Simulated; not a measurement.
**Run report: SnS2, single-point calculation**

- system: SnS2 (slab, 9 atoms in the cell)
- method: DFT, PBE, dispersion d3bj, plane waves, PAW, no spin polarisation

The structure derives from a Materials Project entry. Figures and captions count atoms from 1; the log counts them from 0 in places.

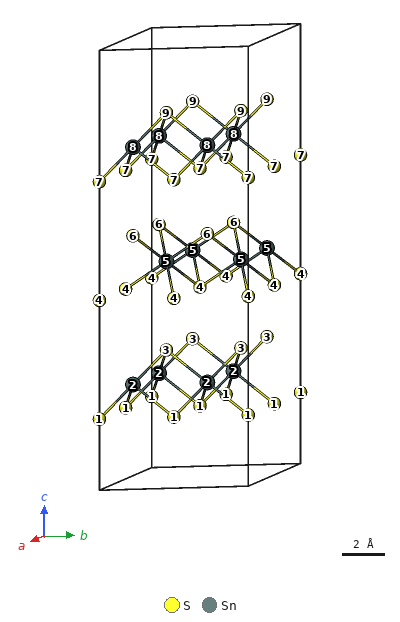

*The structure (ball-and-stick view of the 2 × 2 repeat of the cell, with the vacuum cut short, seen slightly off an axis; atoms are numbered from 1 in the order of the input).*

Near neighbours in the crystal (not all of them lie inside the picture): S has 3 Sn at 2.58 to 2.59 Å; Sn has 6 S at 2.58 to 2.59 Å.

Key numbers:

```tsv
quantity	value
outcome	converged
electrons treated	78
free energy	−23490.0257 eV
Fermi energy	1.965 eV
gap on the k-point mesh	1.92 eV
largest force (length of the vector)	0.124 eV/Å
hardware	1 thread of Intel Xeon (Granite Rapids), 32 GiB of memory available, shared host
wall time	5.1 s
peak memory	0.52 GiB
```

Remarks:

Settings chosen away from the usual ones: crystal.symmetry set to {"detect": false}; kpoints.mp_grid.grid set to [3, 3, 1] (from [9, 9, 1]). These settings are looser than, or depart from, a standard set-up, so the numbers are not reference values for this system.

Input:
```yaml
crystal:
  lattice:
    - [3.668505706, 0.0, 0.0]
    - [-1.834252853, 3.1770191354, 0.0]
    - [0.0, 0.0, 29.610586912]
  atoms:
    - { symbol: S, position: [0.0, 0.0, 0.2527773987] }
    - { symbol: Sn, position: [0.6666666667, 0.3333333333, 0.3028430486] }
    - { symbol: S, position: [0.3333333333, 0.6666666667, 0.3528183891] }
    - { symbol: S, position: [0.0, 0.0, 0.4500462264] }
    - { symbol: Sn, position: [0.3333333333, 0.6666666667, 0.5000309236] }
    - { symbol: S, position: [0.6666666667, 0.3333333333, 0.5499432964] }
    - { symbol: S, position: [0.0, 0.0, 0.6472241902] }
    - { symbol: Sn, position: [0.6666666667, 0.3333333333, 0.6972207403] }
    - { symbol: S, position: [0.3333333333, 0.6666666667, 0.7472369244] }
  symmetry: { detect: false }
basis:
  ecutwfc: 420
kpoints:
  mp_grid: { grid: [3, 3, 1] }
hamiltonian:
  xc: pbe
  dispersion: d3bj
scf:
  occupations: { method: gaussian, width: 0.05 }
output:
  forces: true
  eigenvalues: true
efield:
  axis: 3
  dipole_correction: true
  ramp_width: 0.04
```

Launched with:
```bash
dft run input.yaml --threads 1 --pin off --max-ram 2560MiB --backend cpu --events-out ev --progress --plain --runs-dir out
```

Log:
```
Engine: dft, x86_64-unknown-linux-gnu
Pseudopotentials: kind: paw
Pseudopotential: S, paw, valence charge 6, recommended cutoff 420 eV (normal), S.paw
Pseudopotential: Sn, paw, valence charge 14, recommended cutoff 420 eV (normal), Sn.paw
Functional definition: PBE
  parameter kappa = 0.804
  parameter beta = 0.06672455060314922
  exchange = pbe_x(kappa = kappa, mu = beta*pi^2/3)
  correlation = pbe_c(beta = beta)
Crystal: 9 atoms, lattice volume = 345.109 Å³
Basis set: ecut = 420 eV, 6711 PW (Γ), exchange–correlation on 50×50×400 points (8 copies of the dense FFT grid, shifted against one another)
Bands: 48, of which v1, the nominal top of the filled ones, is band 39 counted from 1 (38 counted from 0)
Symmetry: 1 space group operations
k-points: 5 of 9 (time reversal used)
Non-local potential: S, projectors of the file, l = 0: 2, l = 1: 2, l = 2: 2
Non-local potential: Sn, projectors of the file, l = 0: 2, l = 1: 2, l = 2: 2, l = 3: 2
PAW form: soft (Blöchl's): semilocal exchange-correlation on the pseudo side does not see the compensation charge
PAW one-centre angular grid: S, 110 points (default); XC on 64 Gauss nodes
PAW one-centre angular grid: Sn, 590 points (default); XC on 64 Gauss nodes
Initial density: superposition of atomic densities (neutral atoms: chi_scale 0, normalization atom), corrected by the library's trained network
Initial wavefunctions: pseudopotential atomic-orbital guess
Functional: x = pbe(κ = 0.804, μ = 0.2195149727645171), c = pbe(β = 0.06672455060314922)
SCF iter   1: F=—  HF=-23490.033269 eV  |F-HF|=—  |Δ(HF+E_count)|=         —  Δρ=2.40e-3  dr2=3.58e-2  ethr=1.77e-3  p=-0.005 e·Å  D=-2.73e-3 V/Å  ΔV_dip=0.08 eV  dr2_dipole=1.88e-3  V_vac-E_F(+/−)=5.74/5.66 eV  ⟨swp⟩=10.8  Hψ=1343  notcnv=0  defer=3
efield: sawtooth ramp at fractional position 0.9800 (placed from the atoms, in the widest stretch of the axis that holds none; the zero of the levels goes with the place), width 0.0400; the density the first Hamiltonian is built on has a dipole p = -0.005 e·Å; the dipole correction subtracts the counter field D = -2.73e-3 V/Å, which shifts the + side's vacuum level by +0.08 eV against the − side's; the planar-averaged density in the ramp window peaks in size at 3.0e-5 e/Å³
preconditioner: auto → Resta (q_TF=auto, 2.129 Å⁻¹)  ε∞=2.3  [insulator: Δε(μ)=1.961 eV  Ē_g=15.375 eV  σ=0.050 eV  W_gap=1.00  n_scr=62 (ndim 8)  ℏωp=17.7 eV  f_vac=0.405  D(μ)=0.00/eV (n_scr^D=0)  ε∞_Penn≈2.3  vacuum switching on, ρ_ref=1.7e-2 e/Å³]
SCF iter   2: F=—  HF=-23490.026203 eV  |F-HF|=—  |Δ(HF+E_count)|=   7.07e-3  Δρ=1.21e-3  dr2=1.88e-2  ethr=4.58e-5  p=0.014 e·Å  D=7.49e-3 V/Å  ΔV_dip=-0.22 eV  dr2_dipole=2.20e-3  V_vac-E_F(+/−)=5.70/5.92 eV  ⟨swp⟩=2.4  Hψ=394  notcnv=0  defer=13
SCF iter   3: F=—  HF=-23490.025635 eV  |F-HF|=—  |Δ(HF+E_count)|=   5.67e-4  Δρ=7.99e-4  dr2=7.98e-3  ethr=2.42e-5  p=-0.001 e·Å  D=-5.50e-4 V/Å  ΔV_dip=0.02 eV  dr2_dipole=1.49e-3  V_vac-E_F(+/−)=5.74/5.72 eV  ⟨swp⟩=2.0  Hψ=309  notcnv=0  defer=13
SCF iter   4: F=—  HF=-23490.025443 eV  |F-HF|=—  |Δ(HF+E_count)|=   1.92e-4  Δρ=4.17e-4  dr2=9.91e-4  ethr=1.02e-5  p=0.006 e·Å  D=3.38e-3 V/Å  ΔV_dip=-0.10 eV  dr2_dipole=1.56e-7  V_vac-E_F(+/−)=5.70/5.80 eV  ⟨swp⟩=1.8  Hψ=271  notcnv=0  defer=13
SCF iter   5: F=—  HF=-23490.025828 eV  |F-HF|=—  |Δ(HF+E_count)|=   3.85e-4  Δρ=1.92e-4  dr2=4.64e-4  ethr=1.27e-6  p=0.004 e·Å  D=2.17e-3 V/Å  ΔV_dip=-0.06 eV  dr2_dipole=2.05e-4  V_vac-E_F(+/−)=5.75/5.81 eV  ⟨swp⟩=2.0  Hψ=306  notcnv=0  defer=13
SCF iter   6: F=—  HF=-23490.025820 eV  |F-HF|=—  |Δ(HF+E_count)|=   7.88e-6  Δρ=7.69e-5  dr2=2.86e-5  ethr=5.95e-7  p=0.007 e·Å  D=3.70e-3 V/Å  ΔV_dip=-0.11 eV  dr2_dipole=4.89e-7  V_vac-E_F(+/−)=5.72/5.83 eV  ⟨swp⟩=2.0  Hψ=304  notcnv=0  defer=13
SCF iter   7: F=—  HF=-23490.025746 eV  |F-HF|=—  |Δ(HF+E_count)|=   7.42e-5  Δρ=2.17e-5  dr2=1.62e-6  ethr=3.66e-8  p=0.007 e·Å  D=3.63e-3 V/Å  ΔV_dip=-0.11 eV  dr2_dipole=1.40e-8  V_vac-E_F(+/−)=5.72/5.83 eV  ⟨swp⟩=2.6  Hψ=429  notcnv=0  defer=13
SCF iter   8: F=—  HF=-23490.025748 eV  |F-HF|=—  |Δ(HF+E_count)|=   1.64e-6  Δρ=1.04e-5  dr2=3.55e-7  ethr=2.08e-9  p=0.007 e·Å  D=3.64e-3 V/Å  ΔV_dip=-0.11 eV  dr2_dipole=3.17e-9  V_vac-E_F(+/−)=5.72/5.83 eV  ⟨swp⟩=2.0  Hψ=318  notcnv=0  defer=13
SCF iter   9: F=—  HF=-23490.025748 eV  |F-HF|=—  |Δ(HF+E_count)|=   7.19e-7  Δρ=6.41e-6  dr2=1.08e-6  ethr=1.28e-10  p=0.007 e·Å  D=3.61e-3 V/Å  ΔV_dip=-0.11 eV  dr2_dipole=4.45e-8  V_vac-E_F(+/−)=5.72/5.83 eV  ⟨swp⟩=14.0  Hψ=1181  notcnv=0  recentre
SCF iter  10: F=-23490.025748 eV  HF=-23490.025748 eV  |F-HF|=1.64e-10  |Δ(HF+E_count)|=   1.14e-7  Δρ=1.30e-6  dr2=9.50e-9  ethr=1.28e-10  p=0.007 e·Å  D=3.63e-3 V/Å  ΔV_dip=-0.11 eV  dr2_dipole=3.63e-12  V_vac-E_F(+/−)=5.72/5.83 eV  ⟨swp⟩=4.6  Hψ=964  notcnv=0
SCF 1 converged in 10 iterations: F = -23490.025748 eV  dr2 = 9.50e-9
  greatest PAW one-centre occupation: 0.993 electrons in one spin orbital (limit 2), on the Sn atom at site 1 (counted from 0), in its partial waves of l = 2
```

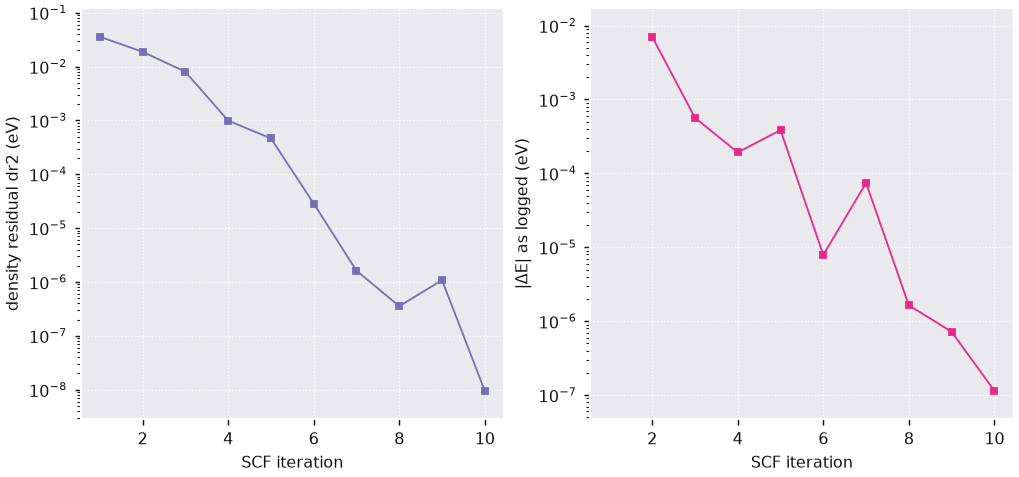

*Convergence of the self-consistent field: density residual dr2 and size of the energy change against the SCF iteration.*

The residual comes down, with one marked jump up, by a factor of about 3, at step 9.

```
SCF converged after 10 iterations
Free energy (F): -23490.025748 eV
Harris-Foulkes:  -23490.025748 eV  (|F-HF|=1.64e-10)
Internal energy: -23490.025748 eV  (E = F + TS)
E sigma→0 (E₀):  -23490.025748 eV
Fermi energy:    1.964635 eV
Dipole field:    D = 0.003629 V/Å  (p = 0.006920 e·Å, saw-weighted, corrected)
Work function:   Φ+ = 5.7224 eV   Φ− = 5.8298 eV
Levels:          The Fermi level and band energies are counted from a zero that moves with the ramp; work functions are not
--- Per-component energies (eV) ---
  E_band       = -770.525572
  E_kinetic    = 1204.745893
  E_local      = -47166.726454  (includes V_loc(G=0)·N_el)
  E_nonlocal   = 80.826772
  E_hartree    = 23521.636125
  E_xc         = -1724.415907
  E_vxc        = -806.640595  (∫ρ·V_xc dr)
  E_paw        = -16030.510669  (= ΣΔE_a)
  E_vpaw       = -1125.997011  (= ΣTr[D̂ρ^β])
  E_aug_tail   = 0.000008  (compensation charges beyond the density's cutoff)
  E_efield     = 0.000013  (sawtooth field / dipole correction)
  E_vefield    = -0.000087  (∫n·V_field dr)
  E_ewald      = 16627.058733
  E_disp       = -2.640262  (pairwise vdW)
  E_smearing   = -0.000000  (= −TS)
  E_closure    = -0.000000  (closes the sum)
  Σ components = -23490.025748   (vs F -23490.025748, Δ=0.00e0)
--- Forces (eV/Å), atoms counted from 1 ---
  atom   1  S     -0.00000008     0.00000014     0.12241065
  atom   2  Sn     0.00000008     0.00000009     0.00016997
  atom   3  S     -0.00000009    -0.00000021    -0.07349027
  atom   4  S     -0.00000007     0.00000004     0.09174813
  atom   5  Sn    -0.00000000     0.00000006    -0.01831603
  atom   6  S     -0.00000000    -0.00000003    -0.07213508
  atom   7  S     -0.00000014     0.00000006     0.09365572
  atom   8  Sn     0.00000029     0.00000015    -0.01969471
  atom   9  S      0.00000017     0.00000006    -0.12433699
  max |Σ_I F_I| component: 1.14e-5 eV/Å
--- Band table (eV; the first three rows and the last of 5) ---
  k-point 0: bands = ["-19.8541", "-19.8541", "-19.8293", "-19.8094", "-19.8094", "-19.7987", "-19.7987", "-19.7845", "-19.7535", "-19.7535", "-19.7508", "-19.7508", "-19.7251", "-19.6946", "-19.6946", "-12.4940", "-12.4051", "-12.3121", "-10.8075", "-10.6386", "-10.4956", "-4.3157", "-3.9279", "-3.5212", "-0.4515", "0.2058", "0.4624", "0.4624", "0.5274", "0.5274", "0.6136", "0.6136", "0.8514", "0.8514", "0.9160", "0.9224", "0.9224", "1.0055", "1.0055", "3.1505", "3.6092", "4.0568", "4.7708", "4.8411", "4.9185", "6.3615", "6.3615", "6.4275"]
  k-point 1: bands = ["-19.9096", "-19.8654", "-19.8298", "-19.8270", "-19.8059", "-19.7867", "-19.7852", "-19.7818", "-19.7752", "-19.7417", "-19.7298", "-19.7257", "-19.7231", "-19.6827", "-19.6719", "-11.3703", "-11.2907", "-11.2020", "-10.1442", "-10.0295", "-9.9284", "-4.9956", "-4.9423", "-4.8621", "-2.8384", "-2.6939", "-2.5875", "-1.3476", "-1.0623", "-0.9881", "-0.9044", "-0.8137", "-0.7242", "0.2111", "0.5716", "0.7156", "0.8640", "0.8828", "0.9916", "2.9252", "3.1095", "3.2634", "5.8074", "5.9498", "6.1195", "7.1857", "7.3249", "7.3608"]
  k-point 2: bands = ["-19.9096", "-19.8654", "-19.8298", "-19.8270", "-19.8059", "-19.7867", "-19.7852", "-19.7818", "-19.7752", "-19.7417", "-19.7298", "-19.7257", "-19.7231", "-19.6827", "-19.6719", "-11.3703", "-11.2907", "-11.2020", "-10.1442", "-10.0295", "-9.9284", "-4.9956", "-4.9423", "-4.8621", "-2.8384", "-2.6939", "-2.5875", "-1.3476", "-1.0623", "-0.9881", "-0.9044", "-0.8137", "-0.7242", "0.2111", "0.5716", "0.7156", "0.8640", "0.8828", "0.9916", "2.9252", "3.1095", "3.2634", "5.8074", "5.9498", "6.1195", "7.1857", "7.3249", "7.3608"]
  k-point 4: bands = ["-19.9096", "-19.8654", "-19.8298", "-19.8270", "-19.8059", "-19.7867", "-19.7852", "-19.7818", "-19.7752", "-19.7417", "-19.7298", "-19.7257", "-19.7231", "-19.6827", "-19.6719", "-11.3703", "-11.2907", "-11.2020", "-10.1442", "-10.0295", "-9.9284", "-4.9956", "-4.9423", "-4.8621", "-2.8384", "-2.6939", "-2.5875", "-1.3476", "-1.0623", "-0.9881", "-0.9044", "-0.8137", "-0.7242", "0.2111", "0.5716", "0.7156", "0.8640", "0.8828", "0.9916", "2.9252", "3.1095", "3.2634", "5.8074", "5.9498", "6.1195", "7.1857", "7.3249", "7.3608"]
```
